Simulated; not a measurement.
System: Ga₂AsP, space group R3m (No. 160).

Structure:
```
CELL_PARAMETERS angstrom
1.96511 1.13456 6.41726
-1.96511 1.13456 6.41726
0.00000 -2.26911 6.41726
ATOMIC_POSITIONS crystal
Ga 0.99756 0.99756 0.99756
Ga 0.50249 0.50249 0.50249
P 0.62502 0.62502 0.62502
As 0.12493 0.12493 0.12493
```

How it was computed, with an electronic-structure code: one atom of a crystal moved over a plane, all else fixed, by plane-wave density functional theory with PAW datasets, free energies less that of the undisturbed cell. Level: LDA, no spin polarisation.

wave cutoff 420 eV; k mesh 6×6×6; occupations Gaussian; smearing width 0.05 eV; k shift (0, 0, 0) (mesh steps); start as given; moved atom 4; direction 1 (1, 0, 0) (Cartesian unit vector); direction 2 (0, 1, 0) (Cartesian unit vector).

What does the calculation give for the map of the energy change over displacement d2 and displacement d1? The grid: displacement d2 −0.45, −0.225, 0, 0.225, 0.45 Å; displacement d1 −0.45, −0.225, 0, 0.225, 0.45 Å.

At the origin the energy is lower than all eight neighbouring grid points, so a minimum lies at or close to the given structure. The energy change is least, 0.00 eV/cell, at displacement d2 of 0 Å and displacement d1 of 0 Å, and largest, 2.97 eV/cell, at displacement d2 of −0.45 Å and displacement d1 of −0.45 Å (and at equivalent points).

Energy change (eV/cell); rows displacement d1 (Å), columns displacement d2 (Å):
```
        -0.45  -0.225     0  0.225  0.45
 -0.45   2.97    1.84  1.04   0.82  1.41
-0.225   1.21    0.60  0.25   0.42  1.40
     0   0.68    0.21  0.00   0.30  1.41
 0.225   1.21    0.60  0.25   0.42  1.40
  0.45   2.97    1.84  1.04   0.82  1.41
```

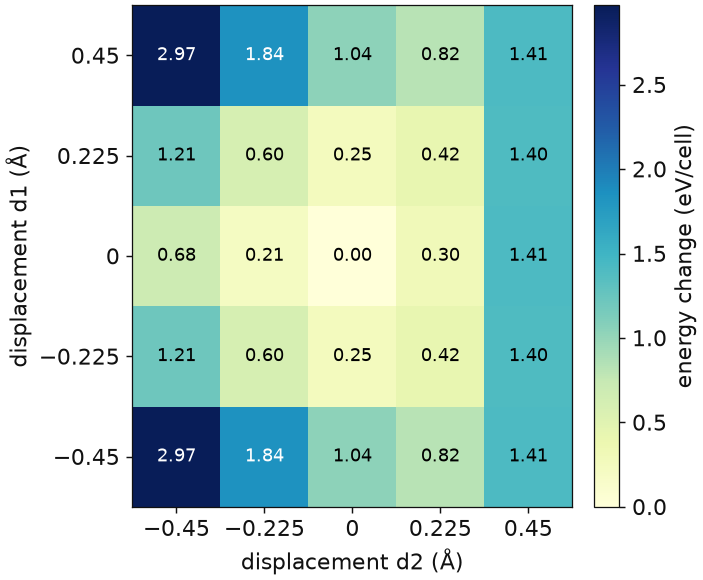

Caveats: coarse k mesh; gap closes along the scan on a mesh chosen for the insulator; reference crystal is not relaxed.

Timing: 15 of the runs behind this (LDA single point; inputs of 4 atoms) needed 14 to 53 s of wall time each (median 42 s), on one thread of Intel Xeon at 2.5 GHz (Skylake/Cascade Lake). Launch command: `dft run input.yaml --threads 1 --pin off --max-ram 2560MiB --backend cpu --events-out ev --progress --plain --runs-dir out`. The hosts were shared, so the times are rough. The program was a development build.
